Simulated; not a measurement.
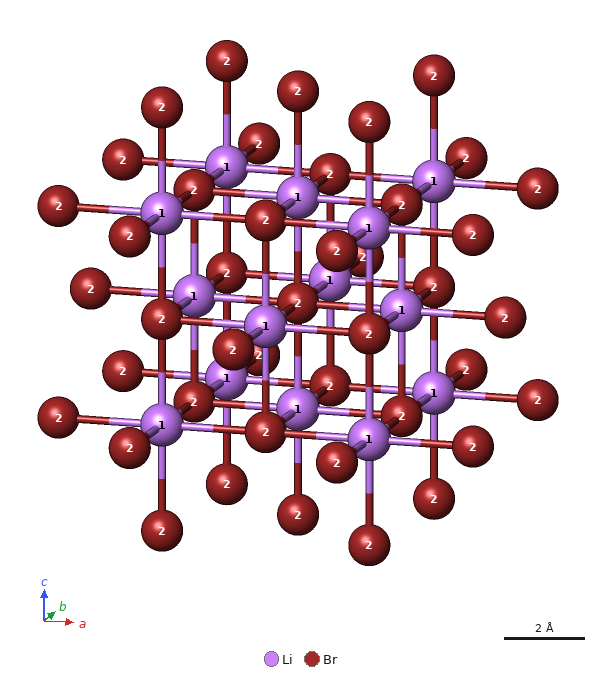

Reference structure: a symmetric starting cell of LiBr. The picture is a ball-and-stick view of the conventional cell (4 times the calculation's cell), seen slightly off an axis. Lengths and directions refer to the drawn axes.

Theory: DFT PBEsol, scalar-relativistic, plane waves, PAW. Set-up: plane-wave cutoff 420 eV; k-point mesh 8 × 8 × 8; occupations gaussian; smearing width 0.02 eV; no spin polarisation.

Change: All lengths are scaled by +1.4 % (volume +4.3 %), the atoms keeping their fractional coordinates. No relaxation follows. The starting cell wasn't computed here and needn't be at equilibrium, so the pressure needn't be due to the change alone.

Input
```yaml
crystal:
  lattice:
    - [0.0, 2.782950445, 2.782950445]
    - [2.782950445, 0.0, 2.782950445]
    - [2.782950445, 2.782950445, 0.0]
  atoms:
    - { symbol: Li, position: [0.0, 0.0, 0.0] }
    - { symbol: Br, position: [0.5, 0.5, 0.5] }
basis:
  ecutwfc: 420
kpoints:
  mp_grid: { grid: [8, 8, 8] }
hamiltonian:
  xc: pbesol
scf:
  occupations: { method: gaussian, width: 0.02 }
output:
  forces: true
  stress: true
  eigenvalues: true
```

Command:
```bash
dft run input.yaml --threads 1 --pin off --max-ram 1331MiB --backend cpu --events-out ev --progress --plain --runs-dir out
```

Question: Predict the response.

Answer: The pressure is −2.0 GPa (not all of it need come from the change, since the unchanged cell can be under pressure at this level too). All forces vanish by symmetry. Some distances before and after: Br–Li 2.744 → 2.783 Å. The space group stays Fm-3m (No. 225).

Drawn alike, the variant:

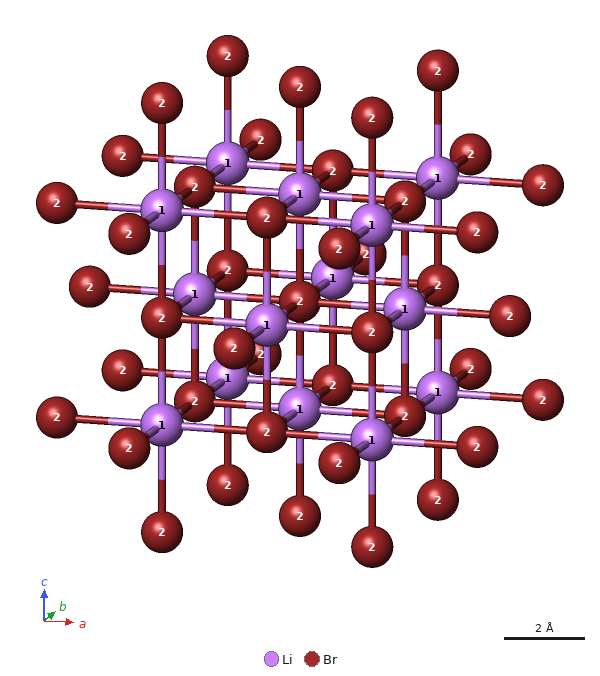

Run time: the PBEsol single point behind this (2 atoms in its input) took 5 s of wall time on one thread (processor not recorded). The program was a development build.
